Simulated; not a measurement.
System: HfO₂, space group Pca2_1 (No. 29).

Structure:
```
Hf O
1.0
     5.21946    0.00000    0.00000
     0.00000    5.00476    0.00000
     0.00000    0.00000    5.03269
Hf O
4 8
Direct
  0.96699 0.73252 0.74144
  0.53301 0.73252 0.24144
  0.46699 0.26748 0.74144
  0.03301 0.26748 0.24144
  0.63213 0.92865 0.87927
  0.86787 0.92865 0.37927
  0.23395 0.53988 0.49229
  0.26605 0.53988 0.99229
  0.76605 0.46012 0.99229
  0.73395 0.46012 0.49229
  0.13213 0.07135 0.87927
  0.36787 0.07135 0.37927
```

Computed with an electronic-structure code: plane-wave DFT, no spin polarisation; energies at scaled volumes of the given cell, shape and fractions fixed, counted from the fit's minimum, third-order Birch-Murnaghan fit. Level: RPBE with D3(BJ).

- k mesh: 5×6×5
- occupations: Fermi–Dirac
- smearing width: 0.05 eV
- potentials: built-in PAW
- wave cutoff: 420 eV
- density cutoff: 1680 eV

Predict the energy and pressure against volume. The volume takes the values 10.30, 10.52, 10.74, 10.96, 11.17, 11.39, 11.61 Å³/atom.

A third-order Birch–Murnaghan fit gives V0 = 10.64 Å³/atom, B0 = 280 GPa and B′ = 4.3. The energy is 10.36 meV/atom at volume 10.30 Å³/atom and 66.21 meV/atom at 11.61 Å³/atom; the lowest computed point is at volume 10.74 Å³/atom (0.71 meV/atom), in a single well. The pressure falls from 9.89 GPa at volume 10.30 Å³/atom to −20.27 GPa at 11.61 Å³/atom, and changes sign near 10.65 Å³/atom.

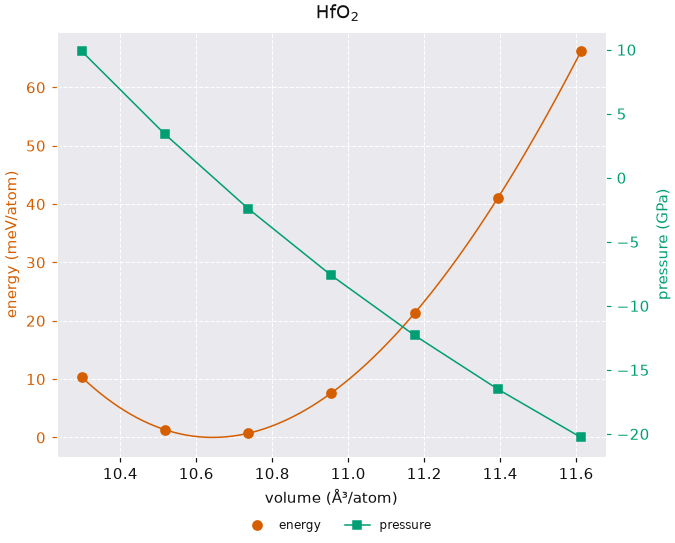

Note: the functional was run on potentials made for another functional; shape and atomic fractions are frozen while scaling, which makes layered, chain and framework solids too stiff.

Run time: the RPBE+D3(BJ) equation of state behind this (12 atoms in its input) took 2.9 min on 2 threads of AMD EPYC 7B13 (Zen 3). The host was shared, and the program was a development build.
